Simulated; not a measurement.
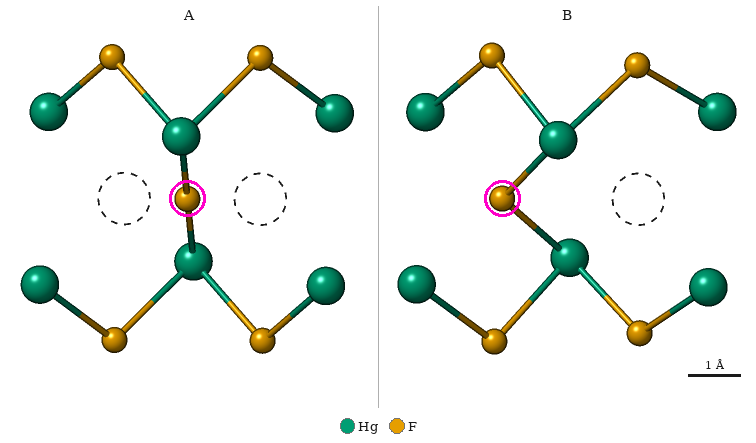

A vacancy jump of fluorine in HgF2 (Fm-3m phase), in a cell of charge +1 (on a uniform background) with 23 atoms, whose images lie 7.9 Å apart. One frame is the relaxed vacancy; in the other the neighbouring F atom (ringed) was set half-way along its jump of 2.80 Å and all atoms were relaxed in the symmetry of that start. Dashed circles mark empty sites. The picture is a ball-and-stick view of the slice 3.8 Å thick through the jump, out to 3.8 Å from its middle, seen across the jump.

All numbers below come from DFT PBE+D3(BJ), scalar-relativistic, plane waves, PAW. Set-up: plane-wave cutoff 420 eV; k-point mesh 4 × 4 × 4; occupations gaussian; smearing width 0.05 eV; no spin polarisation; atoms relaxed in a fixed cell; force threshold 0.02 eV/Å.

> Which frame is the half-way one, and how far apart are the two in energy?

Frame A is the half-way start after relaxation. It lies 0.22 eV above the relaxed vacancy. The atom stays half-way, on the straight line. The symmetry of the start was kept and can hold it there, so for a path with one hump at the middle this is the barrier or an upper bound to it. There it has 2 Hg as nearest neighbours, the closest at 2.16 Å. The gap on the mesh is 0.70 eV with the relaxed vacancy and 0.51 eV half-way.

Limits of the set-up: the periodic images lie only 7.9 Å apart, so the values are limited by the cell's size; the cell is charged, on a uniform background, and energies carry no finite-size correction.

Of two of the runs behind this (PBE+D3(BJ) relaxation; inputs of 23 atoms), the shorter took 89 s of wall time and the longer 2.1 min, on 4 threads of Arm Neoverse V1. Launch command: `dft run input.yaml --threads 4 --pin off --max-ram 9216MiB --backend cpu --events-out ev --progress --plain --runs-dir out`. The hosts were shared, so the times are rough. The program was a development build.
